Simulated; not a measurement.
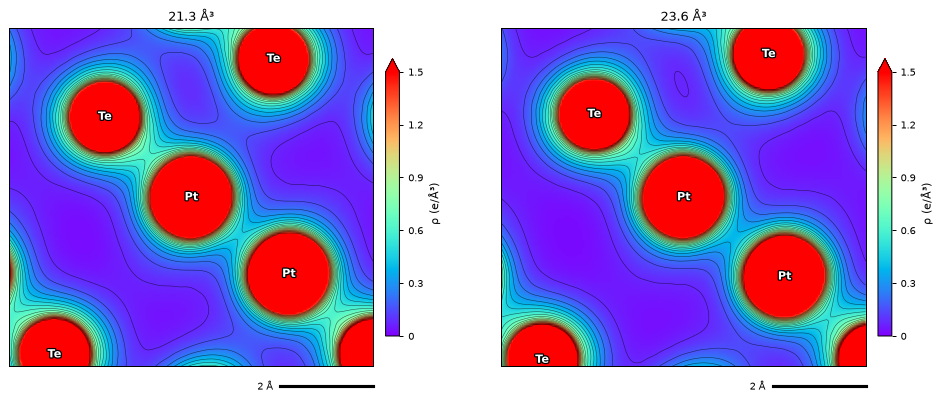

TePt. The valence charge density (pseudo) of cells scaled evenly to different volumes (given per atom above each panel), on the (101̄) plane of each (indices in the axes of the cell below), at one length scale and on one colour scale.

All numbers below come from an electronic-structure code, Kohn-Sham DFT of a periodic cell, PBE, built-in PAW.

Core electrons are frozen (PAW), and the valence fields are smoothed inside the atomic spheres.

The largest cell:

```xyz
4
Lattice="4.0153 0.0000 0.0000 -2.0076 1.1591 6.7487 2.0076 -3.4773 0.0000" Properties=species:S:1:pos:R:3 pbc="T T T"
Pt    0.0000    0.0000    2.6252
Pt    4.0153   -2.3182    4.1234
Te    2.0076   -1.1591    1.3902
Te    2.0076   -1.1591    5.3585
```

| volume (Å³/atom) | Te–Pt contact in the plane (Å) | ρ at its midpoint (e/Å³) | pressure (GPa) | 
| --- | --- | --- | --- |
| 21.29 | 2.540 | 0.610 | 15.0 | 
| 22.65 | 2.593 | ? | ? | 
| 23.56 | 2.627 | 0.527 | 0.0 | 

Estimate the missing row, and compare with the calculation.

Over the known rows ln ρ falls by 1.68 per Å of Te–Pt distance (the line through the two), which gives 0.558 e/Å³ at 2.593 Å; the calculation gives 0.558 e/Å³. For the pressure, a straight line in volume between the neighbouring rows gives 6.0 GPa; the calculation gives 5.0, lower because pressure rises ever faster on compression.

Cost: 3 timed runs behind this (PBE single point; inputs of 4 atoms) took 14 to 16 s of wall time each, on one thread of Intel Xeon at 2.3 GHz. Launch command: `dft run input.yaml --threads 1 --pin off --max-ram 3584MiB --backend cpu --events-out ev --progress --plain --runs-dir out`. The hosts were shared, and the program was a development build.
